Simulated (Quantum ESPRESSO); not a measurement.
## PrTe: 7 runs along one coordinate

System: PrTe (2 atoms in the cell).
Method: Kohn-Sham DFT of a periodic cell, PBE, SSSP 1.3 efficiency PBE, spin-polarised (Quantum ESPRESSO 7.5).

The 7 runs differ only in the geometry, by an even scaling of the cell at fixed fractional positions. The structure derives from a Materials Project entry.

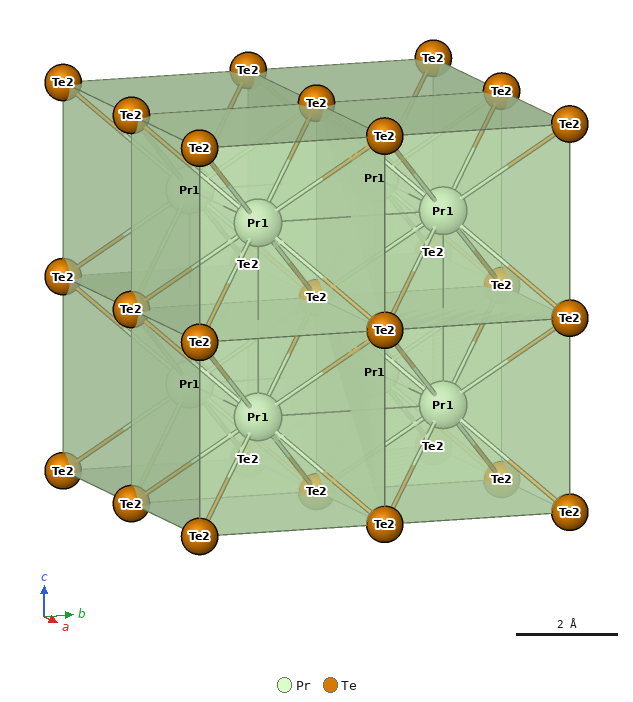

Figure 1. The structure of run 4 (polyhedral view of the cell of the calculation, seen slightly off an axis; polyhedra are completed across the faces of the cell; atoms are numbered from 1 in the order of the input).

## The input of run 4
```
&CONTROL
  calculation = 'scf'
  prefix = 'pwscf'
  outdir = './tmp'
  pseudo_dir = './pseudo'
  tprnfor = .true.
  tstress = .true.
  disk_io = 'low'
/
&SYSTEM
  ibrav = 0
  nat = 2
  ntyp = 2
  ecutwfc = 55
  ecutrho = 440
  nbnd = 19
  occupations = 'smearing'
  smearing = 'fd'
  degauss = 0.00367493
  nspin = 2
  starting_magnetization(1) = 0.1538
  starting_magnetization(2) = 0
/
&ELECTRONS
  conv_thr = 4d-10
  electron_maxstep = 120
  mixing_beta = 0.3
/
ATOMIC_SPECIES
Pr   140.9077 Pr.paw.z_13.atompaw.wentzcovitch.v1.2.upf
Te   127.6000 Te_pbe_v1.uspp.F.UPF
CELL_PARAMETERS angstrom
   3.9075680000    0.0000000000    0.0000000000
   0.0000000000    3.9075680000    0.0000000000
   0.0000000000    0.0000000000    3.9075680000
ATOMIC_POSITIONS crystal
Pr     0.0000000000    0.0000000000    0.0000000000
Te     0.5000000000    0.5000000000    0.5000000000
K_POINTS automatic
7 7 7 0 0 0
```

## File pp_density.in of run 4
```
&INPUTPP
  prefix = 'pwscf'
  outdir = './tmp'
  filplot = 'density.dat'
  plot_num = 0
/
&PLOT
  nfile = 1
  filepp(1) = 'density.dat'
  iflag = 3
  output_format = 6
  fileout = 'density.cube'
/
```

## File pp_potential.in of run 4
```
&INPUTPP
  prefix = 'pwscf'
  outdir = './tmp'
  filplot = 'potential.dat'
  plot_num = 11
/
&PLOT
  nfile = 1
  filepp(1) = 'potential.dat'
  iflag = 3
  output_format = 6
  fileout = 'potential.cube'
/
```

## File pp_spin.in of run 4
```
&INPUTPP
  prefix = 'pwscf'
  outdir = './tmp'
  filplot = 'spin.dat'
  plot_num = 6
/
&PLOT
  nfile = 1
  filepp(1) = 'spin.dat'
  iflag = 3
  output_format = 6
  fileout = 'spin.cube'
/
```

Command:
```bash
OMP_NUM_THREADS=1 pw.x -in pw.in > pw.out
OMP_NUM_THREADS=1 pp.x -in pp_density.in > pp_density.out
OMP_NUM_THREADS=1 pp.x -in pp_potential.in > pp_potential.out
OMP_NUM_THREADS=1 pp.x -in pp_spin.in > pp_spin.out
```

Lattice vectors (Å) and fractional positions of run 4:
```
   3.907568    0.000000    0.000000
   0.000000    3.907568    0.000000
   0.000000    0.000000    3.907568
Pr  0.000000  0.000000  0.000000
Te  0.500000  0.500000  0.500000
```

Run 3 has the same physical settings and fractional positions; its lattice vectors (Å) are:
```
   3.881342    0.000000    0.000000
   0.000000    3.881342    0.000000
   0.000000    0.000000    3.881342
```

## Results, with one run withheld

```csv
run,volume per atom (Å³),"free energy per atom, from the lowest run given (meV)",pressure (GPa)
1,28.043,16.75,3.29
2,28.639,6.85,2.03
3,29.236,?,?
4,29.832,0.00,−0.13
5,30.429,2.20,−1.05
6,31.026,7.63,−1.87
7,31.622,15.94,−2.59
```

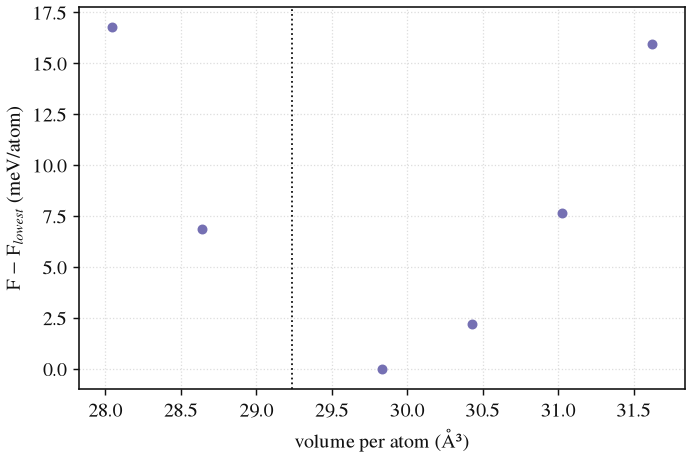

Figure 2. Free energy per atom of the runs given; the dotted line marks run 3.

Fit the runs given and predict run 3.

A cubic polynomial in V^(−2/3) (the Birch–Murnaghan form), fitted to the 6 runs given, misses them by under 0.01 meV per atom. With x = V^(−2/3) − 0.10384 Å⁻², it reads F = 0.059315 − 559.34 x + 9.4002e+05 x² + 2.0186e+06 x³ (meV per atom). At run 3 it gives 1.41 meV per atom, and the run itself gives 1.41. The slope of the fit gives a pressure −dF/dV of 0.90 GPa there, and the run prints 0.90 GPa. The fit has its minimum at 29.757 Å³ per atom, where V d²F/dV² gives 48.9 GPa: the bulk modulus at this level, since symmetry fixes the shape and the positions.

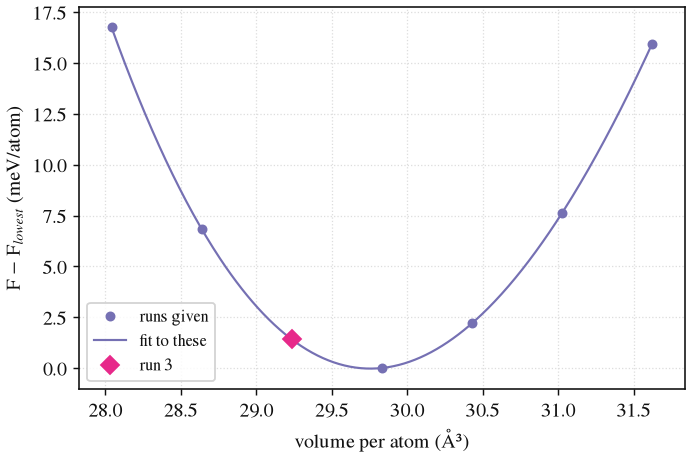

Figure 3. The fit and the withheld run.

## Some lines of the output (run 3)
```
[...]
     total energy              =    -535.04206568 Ry
     total energy              =    -535.04262325 Ry
     total energy              =    -535.04271497 Ry
     total energy              =    -535.04272534 Ry
     total energy              =    -535.04272867 Ry
     total energy              =    -535.04272800 Ry
     total energy              =    -535.04272913 Ry
     total energy              =    -535.04272925 Ry
     total energy              =    -535.04272926 Ry
     the Fermi energy is    11.4001 ev
!    total energy              =    -535.04272926 Ry
     The total energy is F=E-TS. E is the sum of the following terms:
     Computing stress (Cartesian axis) and pressure
          total   stress  (Ry/bohr**3)                   (kbar)     P=        9.02
```

Timing: 7 timed runs behind this (PBE single point; inputs of 2 atoms) took 98 s to 2.6 min of wall time each (median 1.9 min), on one thread of Arm Neoverse V2. The hosts were shared with other jobs.
